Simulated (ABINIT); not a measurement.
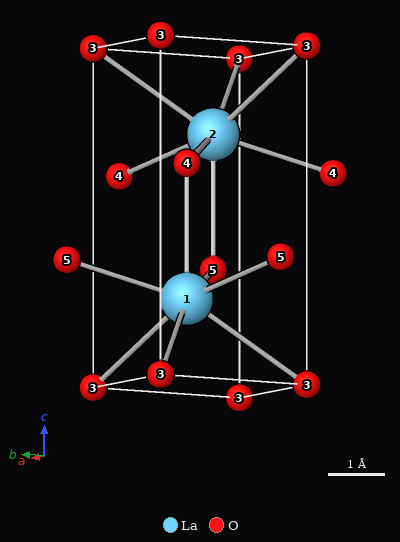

*The structure (ball-and-stick view of the cell of the calculation, seen at an oblique angle; bonded neighbours outside the cell are drawn too; atoms are numbered from 1 in the order of the input). An atom can appear more than once, as a periodic image.*

Near neighbours in the periodic cell (some may lie outside the picture): La has 7 O at 2.36 to 2.72 Å; O has 6 La at 2.72 Å; O has 4 La at 2.36 to 2.44 Å.

Run report: La2O3, effective mass calculation (part 1 of 3)

System: La2O3 (P-3m1, 5 atoms in the cell).
Method: Kohn-Sham DFT of a periodic cell, LDA, JTH PAW LDA v2.0, no spin polarisation (ABINIT 10.8.3).

The structure derives from a Materials Project entry.

**Output**
```
.Version 10.8.3 of ABINIT
 DATASET    1 : space group P-3 m 1 (#164); Bravais hP (primitive hexag.)
================================================================================
 Values of the parameters that define the memory need for DATASET  1.
     intxc =       0    ionmov =       0      iscf =      17    lmnmax =      32
     lnmax =       8     mgfft =      48  mpssoang =       4    mqgrid =    3206
     natom =       5  nloc_mem =       2    nspden =       1   nspinor =       1
    nsppol =       1      nsym =      12    n1xccc =       1    ntypat =       2
    occopt =       1   xclevel =       1
       mpw =        2214          nfft =       43200          nkpt =          24
 PAW method is used; the additional fine FFT grid is defined by:
   mgfftf=        72    nfftf =    145800
================================================================================
================================================================================

 DATASET    2 : space group P-3 m 1 (#164); Bravais hP (primitive hexag.)
================================================================================
 Values of the parameters that define the memory need for DATASET  2.
     intxc =       0    ionmov =       0      iscf =      -2    lmnmax =      32
     lnmax =       8     mgfft =      48  mpssoang =       4    mqgrid =    3206
     natom =       5  nloc_mem =       2    nspden =       1   nspinor =       1
    nsppol =       1      nsym =      12    n1xccc =       1    ntypat =       2
    occopt =       1   xclevel =       1
       mpw =        2180          nfft =       43200          nkpt =           2
 PAW method is used; the additional fine FFT grid is defined by:
   mgfftf=        72    nfftf =    145800
================================================================================
================================================================================

 DATASET    3 : space group P-3 m 1 (#164); Bravais hP (primitive hexag.)
================================================================================
 Values of the parameters that define the memory need for DATASET  3 (RF).
     intxc =       0      iscf =      -3    lmnmax =      32     lnmax =       8
     mgfft =      48  mpssoang =       4    mqgrid =    3001     natom =       5
  nloc_mem =       2    nspden =       1   nspinor =       1    nsppol =       1
      nsym =      12    n1xccc =       1    ntypat =       2    occopt =       1
   xclevel =       1
      nfft =       43200          nkpt =           2
================================================================================
================================================================================

--------------------------------------------------------------------------------
------------- Echo of variables that govern the present computation ------------
--------------------------------------------------------------------------------
 -outvars: echo values of preprocessed input variables --------
            acell      1.0000000000E+00  1.0000000000E+00  1.0000000000E+00 Bohr
              amu      1.38905500E+02  1.59994000E+01
           diemac      6.00000000E+00
             ecut      1.90000000E+01 Hartree
           getden1          0
           getden2          1
           getden3          1
           getwfk1          0
           getwfk2          0
           getwfk3          2
             iscf1         17
             iscf2         -2
             iscf3         -3
              ixc           7
           jdtset        1    2    3
           kptopt1          1
           kptopt2          0
           kptopt3          0
         kptrlatt        6    0    0      0    6    0      0    0    4
          kptrlen1     4.45685619E+01
          kptrlen2     3.00000000E+01
          kptrlen3     3.00000000E+01
            natom           5
            nband1         20
            nband2         26
            nband3         26
           nbdbuf1          0
           nbdbuf2          2
           nbdbuf3          2
           ndtset           3
            ngfft          30      30      48
          ngfftdg          45      45      72
             nkpt1         24
             nkpt2          2
             nkpt3          2
             nqpt1          0
             nqpt2          0
             nqpt3          1
            nstep1         80
            nstep2        200
            nstep3        200
             nsym          12
           ntypat           2
        optdriver1          0
        optdriver2          0
        optdriver3          1
        pawecutdg      3.80000000E+01 Hartree
           prtden1          1
           prtden2          1
           prtden3          0
        prtebands           0
           prteig           0
            prtwf1          0
            prtwf2          1
            prtwf3          0
           rfelfd1          0
           rfelfd2          0
           rfelfd3          2
            rprim      7.4280936462E+00  0.0000000000E+00  0.0000000000E+00
                      -3.7140468231E+00  6.4329177993E+00  0.0000000000E+00
                       0.0000000000E+00  0.0000000000E+00  1.1549918239E+01
           shiftk1     0.00000000E+00  0.00000000E+00  0.00000000E+00
           shiftk2     5.00000000E-01  5.00000000E-01  5.00000000E-01
           shiftk3     5.00000000E-01  5.00000000E-01  5.00000000E-01
          spgroup         164
           tolvrs1     1.00000000E-11
           tolvrs2     0.00000000E+00
           tolvrs3     0.00000000E+00
           tolwfr1     0.00000000E+00
           tolwfr2     1.00000000E-20
           tolwfr3     1.00000000E-20
            typat      1  1  2  2  2
           useylm           1
           xangst     -3.0773589100E-16  2.2694356645E+00  1.5049810301E+00
                       1.9653889377E+00  1.1347178322E+00  4.6069724857E+00
                       0.0000000000E+00  0.0000000000E+00  0.0000000000E+00
                      -3.0773589100E-16  2.2694356645E+00  3.9476536291E+00
                       1.9653889377E+00  1.1347178322E+00  2.1642998867E+00
            xcart     -5.8153655310E-16  4.2886118662E+00  2.8440019716E+00
                       3.7140468231E+00  2.1443059331E+00  8.7059162676E+00
                       0.0000000000E+00  0.0000000000E+00  0.0000000000E+00
                      -5.8153655310E-16  4.2886118662E+00  7.4599841990E+00
                       3.7140468231E+00  2.1443059331E+00  4.0899340402E+00
             xred      3.3333333333E-01  6.6666666667E-01  2.4623568000E-01
                       6.6666666667E-01  3.3333333333E-01  7.5376432000E-01
                       0.0000000000E+00  0.0000000000E+00  0.0000000000E+00
                       3.3333333333E-01  6.6666666667E-01  6.4589065000E-01
                       6.6666666667E-01  3.3333333333E-01  3.5410935000E-01
            znucl       57.00000    8.00000

================================================================================

 chkinp: Checking input parameters for consistency, jdtset=   1.

 chkinp: Checking input parameters for consistency, jdtset=   2.

 chkinp: Checking input parameters for consistency, jdtset=   3.

================================================================================
== DATASET  1 ==================================================================

--- !DatasetInfo
iteration_state: {dtset: 1, }
dimensions: {natom: 5, nkpt: 24, mband: 20, nsppol: 1, nspinor: 1, nspden: 1, mpw: 2214, }
cutoff_energies: {ecut:  19.0, pawecutdg:  38.0, }
electrons: {nelect:   4.00000000E+01, charge:   0.00000000E+00, occopt:   1.00000000E+00, tsmear:   1.00000000E-02, }
meta: {optdriver: 0, ionmov: 0, optcell: 0, iscf: 17, paral_kgb: 0, }
...

 Exchange-correlation functional for the present dataset will be:
  LDA: Perdew-Wang 92 LSD fit to Ceperley-Alder data - ixc=7
  J.P.Perdew and Y.Wang, PRB 45, 13244 (1992)

 Real(R)+Recip(G) space primitive vectors, cartesian coordinates (Bohr,Bohr^-1):
 R(1)=  7.4280936  0.0000000  0.0000000  G(1)=  0.1346240  0.0777252  0.0000000
 R(2)= -3.7140468  6.4329178  0.0000000  G(2)=  0.0000000  0.1554505  0.0000000
 R(3)=  0.0000000  0.0000000 11.5499182  G(3)=  0.0000000  0.0000000  0.0865807
 Unit cell volume ucvol=  5.5190494E+02 bohr^3
 Angles (23,13,12)=  9.00000000E+01  9.00000000E+01  1.20000000E+02 degrees

 Coarse grid specifications (used for wave-functions):

 getcut: wavevector=  0.0000  0.0000  0.0000  ngfft=  30  30  48
         ecut(hartree)=     19.000   => boxcut(ratio)=   2.05979

 Fine grid specifications (used for densities):

 getcut: wavevector=  0.0000  0.0000  0.0000  ngfft=  45  45  72
         ecut(hartree)=     38.000   => boxcut(ratio)=   2.13461

--- Pseudopotential description ------------------------------------------------
- pspini: atom type   1  psp file is ./La.LDA_PW-JTH.xml
 Pseudopotential format is: paw10
 basis_size (lnmax)=  8 (lmn_size= 32), orbitals=   0   0   1   1   2   2   3   3
 Spheres core radius: rc_sph= 2.51647158
 Shapefunction is SIN type: shapef(r)=[sin(pi*r/rshp)/(pi*r/rshp)]**2
 Radius for shape functions =  1.95079210
 Compensation charge density is not taken into account in XC energy/potential

- pspini: atom type   2  psp file is ./O.LDA_PW-JTH.xml
 Pseudopotential format is: paw10
 basis_size (lnmax)=  4 (lmn_size=  8), orbitals=   0   0   1   1
 Spheres core radius: rc_sph= 1.41465230
 Shapefunction is SIN type: shapef(r)=[sin(pi*r/rshp)/(pi*r/rshp)]**2
 Radius for shape functions =  1.20231231
 Compensation charge density is not taken into account in XC energy/potential

   5.65412909E+03                                ecore*ucvol(ha*bohr**3)
--------------------------------------------------------------------------------

================================================================================

--- !BeginCycle
iteration_state: {dtset: 1, }
solver: {iscf: 17, nstep: 80, nline: 4, wfoptalg: 10, }
tolerances: {tolvrs: 1.00E-11, }
...

     iter   Etot(hartree)      deltaE(h)  residm     nres2
 ETOT  1  -112.69577637012    -1.127E+02 6.405E-01 1.918E+01
 ETOT  2  -113.22227990742    -5.265E-01 1.892E-01 7.570E+00
 ETOT  3  -113.21401283434     8.267E-03 3.322E-02 2.593E+00
 ETOT  4  -113.21292892943     1.084E-03 6.096E-04 5.975E-01
 ETOT  5  -113.21310793236    -1.790E-04 1.887E-04 8.529E-01
 ETOT  6  -113.21109617151     2.012E-03 2.791E-05 1.176E-01
 ETOT  7  -113.21091073997     1.854E-04 5.634E-06 2.746E-03
 ETOT  8  -113.21092100764    -1.027E-05 1.201E-06 3.592E-03
 ETOT  9  -113.21091712629     3.881E-06 2.958E-07 1.091E-03
 ETOT 10  -113.21091441660     2.710E-06 1.932E-07 8.665E-05
 ETOT 11  -113.21091447709    -6.048E-08 8.806E-09 1.372E-05
 ETOT 12  -113.21091446689     1.020E-08 1.127E-09 8.629E-06
 ETOT 13  -113.21091446144     5.448E-09 2.410E-09 2.531E-06
 ETOT 14  -113.21091445607     5.373E-09 5.290E-10 3.469E-07
 ETOT 15  -113.21091445633    -2.633E-10 1.390E-10 1.105E-07
 ETOT 16  -113.21091445613     2.036E-10 1.202E-11 3.168E-08
 ETOT 17  -113.21091445611     1.751E-11 7.856E-12 5.608E-09
 ETOT 18  -113.21091445610     7.162E-12 3.898E-13 3.905E-09
 ETOT 19  -113.21091445610     1.990E-12 6.781E-14 1.412E-09
 ETOT 20  -113.21091445610     2.984E-12 1.285E-13 1.904E-11
 ETOT 21  -113.21091445610    -2.416E-13 7.019E-15 1.604E-11
 ETOT 22  -113.21091445610     5.826E-13 1.412E-15 3.702E-12

 At SCF step   22       nres2   =  3.70E-12 < tolvrs=  1.00E-11 =>converged.

 Cartesian components of stress tensor (hartree/bohr^3)
  sigma(1 1)=  2.00923306E-04  sigma(3 2)=  0.00000000E+00
  sigma(2 2)=  2.00923306E-04  sigma(3 1)=  0.00000000E+00
  sigma(3 3)=  1.90848759E-04  sigma(2 1)=  0.00000000E+00
```

The ABINIT run behind this (5 atoms in its input) took 2.1 min on one thread of Intel Xeon 6975P-C (Granite Rapids). Launch command: `abinit run.abi > log 2>&1`. The host was shared with other jobs.
